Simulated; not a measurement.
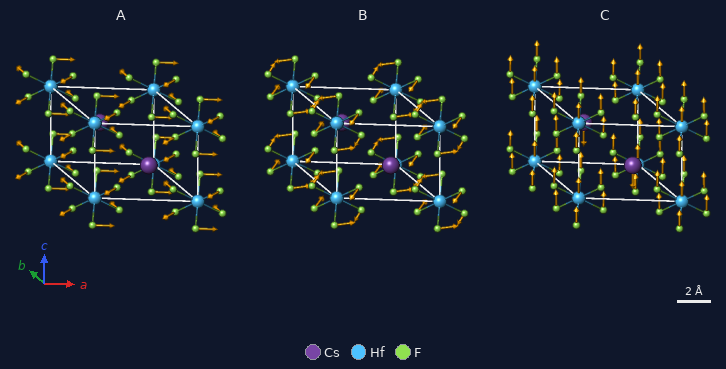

Modes of a crystal of Cs₂HfF₆, space group P-3m1 (No. 164), at the zone centre (one member of each degenerate set). The orange arrows are the displacements of the atoms (eigenvector over the root of the mass), of arbitrary overall length and sign. The picture is a ball-and-stick view of the cell of the calculation, seen from a free direction. Only the shorter bonds are drawn.

Method: DFT PBEsol, scalar-relativistic, plane waves, PAW.

Frequencies are those without the non-analytic (LO–TO) term.

**Give the symmetry species and the selection rules of each.**

A is A₁u, silent by symmetry (neither infrared- nor Raman-active) (145 cm⁻¹). B is E_g, Raman-active by symmetry (227 cm⁻¹). C is A₂u, infrared-active by symmetry (57 cm⁻¹). The crystal has a centre of inversion, so no mode is both.

Time and hardware: the PBEsol phonon run behind this took 4.1 min on 2 threads of Arm Neoverse V1, with a peak memory of 1 GiB. The host was shared, so the time is rough. The program was a development build.
